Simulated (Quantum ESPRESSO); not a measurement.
## Single-point calculation of TiO₂ (part 1 of 2)

TiO₂ (P4₂/mnm, 6 atoms in the cell), computed with Kohn-Sham DFT of a periodic cell, PBEsol, GBRV 1.5 PBEsol, no spin polarisation (Quantum ESPRESSO 7.5).

The structure derives from a Materials Project entry. The volume is scaled by 0.98.

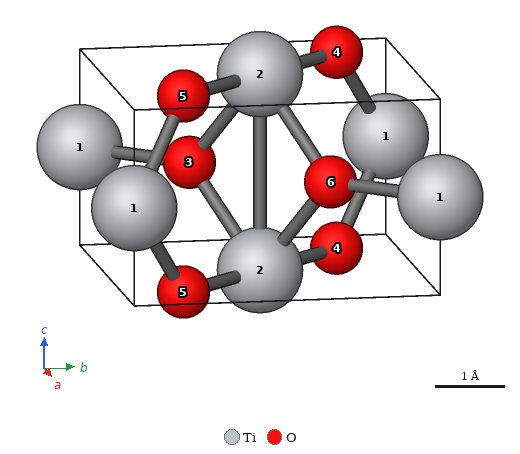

Fig. 1: The structure (ball-and-stick view of the cell of the calculation, seen slightly off an axis; atoms are numbered from 1 in the order of the input). Near neighbours in the crystal (not all of them lie inside the picture): Ti has 6 O at 1.94 to 1.97 Å and 2 Ti at 2.94 Å; O has 3 Ti at 1.94 to 1.97 Å.

### Results in brief

| quantity | value |
| --- | --- |
| outcome | converged |
| space group (tolerance 0.01 Å) | P4₂/mnm (136) |
| electrons treated | 48 |
| free energy | −5006.7189 eV |
| Fermi energy | 10.192 eV |
| gap on the k-point mesh | 1.88 eV |
| pressure | 2.46 GPa |
| largest force (length of the vector) | 0.036 eV/Å |
| hardware | 2 threads of Arm Neoverse V1, 24 GiB of memory available, shared host |
| wall time | 33 s (CPU time 66 s) |
| peak memory | 0.32 GiB |

### Notes

Notes on the run: negative rho.

### Input
```
&CONTROL
  calculation = 'scf'
  prefix = 'pwscf'
  outdir = './tmp'
  pseudo_dir = './pseudo'
  tprnfor = .true.
  tstress = .true.
  disk_io = 'nowf'
/
&SYSTEM
  ibrav = 0
  nat = 6
  ntyp = 2
  ecutwfc = 45
  ecutrho = 360
  nbnd = 33
  occupations = 'smearing'
  smearing = 'fd'
  degauss = 0.00367493
/
&ELECTRONS
  conv_thr = 1.2d-09
  electron_maxstep = 120
  mixing_beta = 0.5
/
ATOMIC_SPECIES
Ti    47.8670 ti_pbesol_v1.4.uspp.F.UPF
O     15.9990 o_pbesol_v1.2.uspp.F.UPF
CELL_PARAMETERS angstrom
   4.5689650023    0.0000000000    0.0000000000
   0.0000000000    4.5689650023    0.0000000000
   0.0000000000    0.0000000000    2.9393524679
ATOMIC_POSITIONS crystal
Ti     0.0000000000    0.0000000000    0.5000000000
Ti     0.5000000000    0.5000000000    0.0000000000
O      0.3043213200    0.3043213200    0.5000000000
O      0.1956786800    0.8043213200    0.0000000000
O      0.8043213200    0.1956786800    0.0000000000
O      0.6956786800    0.6956786800    0.5000000000
K_POINTS automatic
6 6 9 0 0 0
```

Launched with:
```bash
OMP_NUM_THREADS=1 mpirun -n 2 pw.x -nk 2 -in pw.in > pw.out
```

### Log
```
This program is part of the open-source Quantum ESPRESSO suite
     for quantum simulation of materials; please cite
         "P. Giannozzi et al., J. Phys.:Condens. Matter 21 395502 (2009);
         "P. Giannozzi et al., J. Phys.:Condens. Matter 29 465901 (2017);
         "P. Giannozzi et al., J. Chem. Phys. 152 154105 (2020);
          URL
     in publications or presentations arising from this work. More details at

     Message from routine setup:
     using ibrav=0 with symmetry is DISCOURAGED, use correct ibrav instead

     K-points division:     npool     =       2
     Subspace diagonalization in iterative solution of the eigenvalue problem:
     a serial algorithm will be used

     G-vector sticks info
     --------------------
     sticks:   dense  smooth     PW     G-vecs:    dense   smooth      PW
     Sum        2129    1069    333                47745    16859    2905

     Using Slab Decomposition

     bravais-lattice index     =            0
     lattice parameter (alat)  =       8.6341  a.u.
     unit-cell volume          =     414.0797 (a.u.)^3
     number of atoms/cell      =            6
     number of atomic types    =            2
     number of electrons       =        48.00
     number of Kohn-Sham states=           33
     kinetic-energy cutoff     =      45.0000  Ry
     charge density cutoff     =     360.0000  Ry
     scf convergence threshold =      1.2E-09
     mixing beta               =       0.5000
     number of iterations used =            8  plain     mixing
     Exchange-correlation= SLA  PW   PSX  PSC
                           (   1   4  10   8   0   0   0)

     celldm(1)=   8.634093  celldm(2)=   0.000000  celldm(3)=   0.000000
     celldm(4)=   0.000000  celldm(5)=   0.000000  celldm(6)=   0.000000

     crystal axes: (cart. coord. in units of alat)
               a(1) = (   1.000000   0.000000   0.000000 )
               a(2) = (   0.000000   1.000000   0.000000 )
               a(3) = (   0.000000   0.000000   0.643330 )

     reciprocal axes: (cart. coord. in units 2 pi/alat)
               b(1) = (  1.000000  0.000000  0.000000 )
               b(2) = (  0.000000  1.000000  0.000000 )
               b(3) = (  0.000000  0.000000  1.554412 )

     PseudoPot. # 1 for Ti read from file:
     ti_pbesol_v1.4.uspp.F.UPF
     Pseudo is Ultrasoft + core correction, Zval = 12.0
     Generated by new atomic code, or converted to UPF format
     Using radial grid of  851 points,  6 beta functions with:
                l(1) =   0
                l(2) =   0
                l(3) =   1
                l(4) =   1
                l(5) =   2
                l(6) =   2
     Q(r) pseudized with  6 coefficients,  rinner =    1.000   1.000   1.000
                                                       1.000   1.000

     PseudoPot. # 2 for O  read from file:
     o_pbesol_v1.2.uspp.F.UPF
     Pseudo is Ultrasoft + core correction, Zval =  6.0
     Generated by new atomic code, or converted to UPF format
     Using radial grid of  737 points,  5 beta functions with:
                l(1) =   0
                l(2) =   0
                l(3) =   1
                l(4) =   1
                l(5) =   2
     Q(r) pseudized with  8 coefficients,  rinner =    0.900   0.900   0.900
                                                       0.900   0.900

     atomic species   valence    mass     pseudopotential
     Ti               12.00    47.86700     Ti( 1.00)
     O                 6.00    15.99900     O ( 1.00)

     16 Sym. Ops., with inversion, found ( 8 have fractional translation)

   Cartesian axes

     site n.     atom                  positions (alat units)
         1        Ti     tau(   1) = (   0.0000000   0.0000000   0.3216650  )
         2        Ti     tau(   2) = (   0.5000000   0.5000000   0.0000000  )
         3        O      tau(   3) = (   0.3043213   0.3043213   0.3216650  )
         4        O      tau(   4) = (   0.1956787   0.8043213   0.0000000  )
         5        O      tau(   5) = (   0.8043213   0.1956787   0.0000000  )
         6        O      tau(   6) = (   0.6956787   0.6956787   0.3216650  )

     number of k points=    50  Fermi-Dirac smearing, width (Ry)=  0.0037
                       cart. coord. in units 2pi/alat
        k(    1) = (   0.0000000   0.0000000   0.0000000), wk =   0.0061728
        k(    2) = (   0.0000000   0.0000000   0.1727125), wk =   0.0123457
        k(    3) = (   0.0000000   0.0000000   0.3454249), wk =   0.0123457
        k(    4) = (   0.0000000   0.0000000   0.5181374), wk =   0.0123457
        k(    5) = (   0.0000000   0.0000000   0.6908498), wk =   0.0123457
        k(    6) = (   0.0000000   0.1666667   0.0000000), wk =   0.0246914
        k(    7) = (   0.0000000   0.1666667   0.1727125), wk =   0.0493827
        k(    8) = (   0.0000000   0.1666667   0.3454249), wk =   0.0493827
        k(    9) = (   0.0000000   0.1666667   0.5181374), wk =   0.0493827
        k(   10) = (   0.0000000   0.1666667   0.6908498), wk =   0.0493827
        k(   11) = (   0.0000000   0.3333333   0.0000000), wk =   0.0246914
        k(   12) = (   0.0000000   0.3333333   0.1727125), wk =   0.0493827
        k(   13) = (   0.0000000   0.3333333   0.3454249), wk =   0.0493827
        k(   14) = (   0.0000000   0.3333333   0.5181374), wk =   0.0493827
        k(   15) = (   0.0000000   0.3333333   0.6908498), wk =   0.0493827
        k(   16) = (   0.0000000  -0.5000000   0.0000000), wk =   0.0123457
        k(   17) = (   0.0000000  -0.5000000   0.1727125), wk =   0.0246914
        k(   18) = (   0.0000000  -0.5000000   0.3454249), wk =   0.0246914
        k(   19) = (   0.0000000  -0.5000000   0.5181374), wk =   0.0246914
        k(   20) = (   0.0000000  -0.5000000   0.6908498), wk =   0.0246914
        k(   21) = (   0.1666667   0.1666667   0.0000000), wk =   0.0246914
        k(   22) = (   0.1666667   0.1666667   0.1727125), wk =   0.0493827
        k(   23) = (   0.1666667   0.1666667   0.3454249), wk =   0.0493827
        k(   24) = (   0.1666667   0.1666667   0.5181374), wk =   0.0493827
        k(   25) = (   0.1666667   0.1666667   0.6908498), wk =   0.0493827
        k(   26) = (   0.1666667   0.3333333   0.0000000), wk =   0.0493827
        k(   27) = (   0.1666667   0.3333333   0.1727125), wk =   0.0987654
        k(   28) = (   0.1666667   0.3333333   0.3454249), wk =   0.0987654
        k(   29) = (   0.1666667   0.3333333   0.5181374), wk =   0.0987654
        k(   30) = (   0.1666667   0.3333333   0.6908498), wk =   0.0987654
        k(   31) = (   0.1666667  -0.5000000   0.0000000), wk =   0.0246914
        k(   32) = (   0.1666667  -0.5000000   0.1727125), wk =   0.0493827
        k(   33) = (   0.1666667  -0.5000000   0.3454249), wk =   0.0493827
        k(   34) = (   0.1666667  -0.5000000   0.5181374), wk =   0.0493827
        k(   35) = (   0.1666667  -0.5000000   0.6908498), wk =   0.0493827
        k(   36) = (   0.3333333   0.3333333   0.0000000), wk =   0.0246914
        k(   37) = (   0.3333333   0.3333333   0.1727125), wk =   0.0493827
        k(   38) = (   0.3333333   0.3333333   0.3454249), wk =   0.0493827
        k(   39) = (   0.3333333   0.3333333   0.5181374), wk =   0.0493827
        k(   40) = (   0.3333333   0.3333333   0.6908498), wk =   0.0493827
        k(   41) = (   0.3333333  -0.5000000   0.0000000), wk =   0.0246914
        k(   42) = (   0.3333333  -0.5000000   0.1727125), wk =   0.0493827
        k(   43) = (   0.3333333  -0.5000000   0.3454249), wk =   0.0493827
        k(   44) = (   0.3333333  -0.5000000   0.5181374), wk =   0.0493827
        k(   45) = (   0.3333333  -0.5000000   0.6908498), wk =   0.0493827
        k(   46) = (  -0.5000000  -0.5000000   0.0000000), wk =   0.0061728
        k(   47) = (  -0.5000000  -0.5000000   0.1727125), wk =   0.0123457
        k(   48) = (  -0.5000000  -0.5000000   0.3454249), wk =   0.0123457
        k(   49) = (  -0.5000000  -0.5000000   0.5181374), wk =   0.0123457
        k(   50) = (  -0.5000000  -0.5000000   0.6908498), wk =   0.0123457

     Dense  grid:    47745 G-vectors     FFT dimensions: (  54,  54,  36)

     Smooth grid:    16859 G-vectors     FFT dimensions: (  40,  40,  24)

     Check: negative core charge=   -0.000012

     Initial potential from superposition of free atoms

     starting charge      45.9999, renormalised to      48.0000

     negative rho (up, down):  1.685E-03 0.000E+00
     Starting wfcs are   36 randomized atomic wfcs

     Self-consistent Calculation

     iteration #  1     ecut=    45.00 Ry     beta= 0.50
     Davidson diagonalization with overlap
     ethr =  1.00E-02,  avg # of iterations =  2.0

     negative rho (up, down):  2.342E-03 0.000E+00

     total energy              =    -367.50348084 Ry
     estimated scf accuracy    <       1.14049664 Ry

     iteration #  2     ecut=    45.00 Ry     beta= 0.50
     Davidson diagonalization with overlap
     ethr =  2.38E-03,  avg # of iterations =  3.9

     negative rho (up, down):  1.602E-03 0.000E+00

     total energy              =    -367.19502619 Ry
     estimated scf accuracy    <       4.31963866 Ry

     iteration #  3     ecut=    45.00 Ry     beta= 0.50
     Davidson diagonalization with overlap
     ethr =  2.38E-03,  avg # of iterations =  3.5

     negative rho (up, down):  1.615E-03 0.000E+00

     total energy              =    -367.96835639 Ry
     estimated scf accuracy    <       0.15672354 Ry

     iteration #  4     ecut=    45.00 Ry     beta= 0.50
     Davidson diagonalization with overlap
     ethr =  3.27E-04,  avg # of iterations =  1.9

     negative rho (up, down):  1.619E-03 0.000E+00

     total energy              =    -367.98547988 Ry
     estimated scf accuracy    <       0.00609856 Ry

     iteration #  5     ecut=    45.00 Ry     beta= 0.50
     Davidson diagonalization with overlap
     ethr =  1.27E-05,  avg # of iterations =  3.9

     negative rho (up, down):  1.619E-03 0.000E+00

     total energy              =    -367.98700665 Ry
     estimated scf accuracy    <       0.00034260 Ry

     iteration #  6     ecut=    45.00 Ry     beta= 0.50
     Davidson diagonalization with overlap
     ethr =  7.14E-07,  avg # of iterations =  2.2

     negative rho (up, down):  1.620E-03 0.000E+00

     total energy              =    -367.98704808 Ry
     estimated scf accuracy    <       0.00001589 Ry

     iteration #  7     ecut=    45.00 Ry     beta= 0.50
     Davidson diagonalization with overlap
     ethr =  3.31E-08,  avg # of iterations =  2.1

     negative rho (up, down):  1.621E-03 0.000E+00

     total energy              =    -367.98705261 Ry
     estimated scf accuracy    <       0.00000399 Ry

     iteration #  8     ecut=    45.00 Ry     beta= 0.50
     Davidson diagonalization with overlap
     ethr =  8.31E-09,  avg # of iterations =  2.9

     negative rho (up, down):  1.621E-03 0.000E+00

     total energy              =    -367.98705351 Ry
     estimated scf accuracy    <       0.00000017 Ry

     iteration #  9     ecut=    45.00 Ry     beta= 0.50
     Davidson diagonalization with overlap
     ethr =  3.59E-10,  avg # of iterations =  2.3

     negative rho (up, down):  1.621E-03 0.000E+00

     total energy              =    -367.98705350 Ry
     estimated scf accuracy    <       0.00000006 Ry

     iteration # 10     ecut=    45.00 Ry     beta= 0.50
     Davidson diagonalization with overlap
     ethr =  1.24E-10,  avg # of iterations =  2.1

     negative rho (up, down):  1.621E-03 0.000E+00

     End of self-consistent calculation

          k = 0.0000 0.0000 0.0000 (  2079 PWs)   bands (ev):

   -47.2813 -47.2621 -23.7390 -23.7390 -23.5568 -23.5568 -23.5129 -23.4734
    -8.9282  -7.6957  -6.8980  -6.8980   3.3552   3.7871   4.1531   5.3782
     5.3782   6.6564   6.6564   7.2647   8.5765   8.8198   8.8198   9.2828
    11.1605  11.4511  11.7216  11.8259  11.8259  13.8601  13.9988  16.0959
    16.0959

          k = 0.0000 0.0000 0.1727 (  2092 PWs)   bands (ev):

   -47.2754 -47.2573 -23.7238 -23.7238 -23.5717 -23.5540 -23.5540 -23.5355
    -8.7908  -7.6161  -6.9640  -6.9640   3.5416   3.9289   4.2992   5.2238
     5.2238   6.8784   6.9253   6.9253   8.0465   8.5639   8.5639   9.2179
    11.4813  11.5808  11.6370  11.9911  11.9911  13.8948  14.0486  15.9002
    15.9002

          k = 0.0000 0.0000 0.3454 (  2116 PWs)   bands (ev):

   -47.2602 -47.2453 -23.7177 -23.6900 -23.6840 -23.6840 -23.5482 -23.5482
    -8.4244  -7.4297  -7.1304  -7.1304   4.0362   4.2902   4.7288   5.0693
     5.0693   6.0688   7.0200   7.3705   7.3705   7.9392   7.9392   8.9155
    11.5368  11.8137  12.0388  12.3744  12.3744  13.5949  14.4569  15.5983
    15.5983

          k = 0.0000 0.0000 0.5181 (  2092 PWs)   bands (ev):

   -47.2421 -47.2324 -23.8786 -23.8617 -23.6340 -23.6340 -23.5458 -23.5458
    -7.9485  -7.3183  -7.3183  -7.2680   4.5894   4.6590   5.1355   5.1355
     5.4125   5.4140   6.1137   7.1919   7.1919   7.6807   7.6807   8.2365
    11.6763  12.0615  12.5034  12.7700  12.7700  13.1391  14.7882  15.4855
    15.4856

          k = 0.0000 0.0000 0.6908 (  2112 PWs)   bands (ev):

   -47.2288 -47.2254 -23.9791 -23.9735 -23.5921 -23.5921 -23.5531 -23.5531
    -7.5190  -7.4402  -7.4402  -7.2746   4.6726   4.7154   5.3677   5.3677
     5.4661   5.6879   6.3004   6.5833   6.5833   7.2932   7.8114   7.8114
    12.0714  12.3759  12.5987  12.6362  13.0048  13.0048  14.9235  15.0915
    15.5203

          k = 0.0000 0.1667 0.0000 (  2087 PWs)   bands (ev):

   -47.2800 -47.2633 -23.7290 -23.7280 -23.5691 -23.5680 -23.5102 -23.4761
    -8.8244  -7.6983  -7.0041  -6.9398   3.5416   3.9030   4.3426   5.3899
     5.3985   6.4782   6.6118   7.2764   8.3110   8.3912   8.5892   9.1780
    11.3190  11.6511  11.9310  11.9415  11.9882  13.8450  14.0792  15.9966
    16.0179

          k = 0.0000 0.1667 0.1727 (  2104 PWs)   bands (ev):

   -47.2742 -47.2585 -23.7152 -23.7134 -23.5741 -23.5710 -23.5589 -23.5325
    -8.6922  -7.6132  -7.0677  -7.0017   3.7148   4.0484   4.4473   5.2148
     5.3055   6.6764   6.7276   7.0563   7.7509   8.3604   8.4079   9.0986
    11.5948  11.7599  11.7914  12.0441  12.1806  13.7538  14.2416  15.7282
    15.8200

          k = 0.0000 0.1667 0.3454 (  2109 PWs)   bands (ev):

   -47.2592 -47.2463 -23.7258 -23.6987 -23.6723 -23.6669 -23.5561 -23.5538
    -8.3445  -7.4156  -7.2229  -7.1540   4.1547   4.4184   4.6907   5.0361
     5.3594   5.9983   6.5994   7.2897   7.3299   7.9113   7.9746   8.8696
    11.5118  12.0049  12.1385  12.3162  12.5121  13.4946  14.5879  15.2933
    15.5475

          k = 0.0000 0.1667 0.5181 (  2116 PWs)   bands (ev):

   -47.2414 -47.2330 -23.8814 -23.8664 -23.6271 -23.6252 -23.5510 -23.5495
    -7.9205  -7.4354  -7.3017  -7.1965   4.6175   4.7492   4.7828   5.0772
     5.5327   5.8250   5.9211   7.1258   7.2876   7.5799   7.6755   8.3627
    11.5236  12.1834  12.5155  12.5356  12.8791  13.1957  14.7859  14.9426
    15.5850

          k = 0.0000 0.1667 0.6908 (  2122 PWs)   bands (ev):

   -47.2285 -47.2256 -23.9819 -23.9770 -23.5887 -23.5875 -23.5546 -23.5535
    -7.6569  -7.5694  -7.2795  -7.1544   4.5432   4.6191   4.9896   5.1902
     5.7405   5.8930   6.5084   6.7166   6.7256   7.5564   7.6821   7.7222
    11.8282  12.2613  12.4174  12.6300  13.0999  13.1369  14.7451  14.7748
    15.8066

          k = 0.0000 0.3333 0.0000 (  2092 PWs)   bands (ev):

   -47.2765 -47.2668 -23.7021 -23.6994 -23.6002 -23.5974 -23.5030 -23.4832
    -8.5363  -7.8009  -7.1744  -7.0459   3.9392   4.1578   4.9585   5.4187
     5.4344   6.1346   6.3897   7.2167   7.3621   7.9887   8.3587   8.8638
    11.6247  11.8786  12.2004  12.2790  12.3941  13.4525  14.7157  15.7979
    15.8388

          k = 0.0000 0.3333 0.1727 (  2102 PWs)   bands (ev):
```
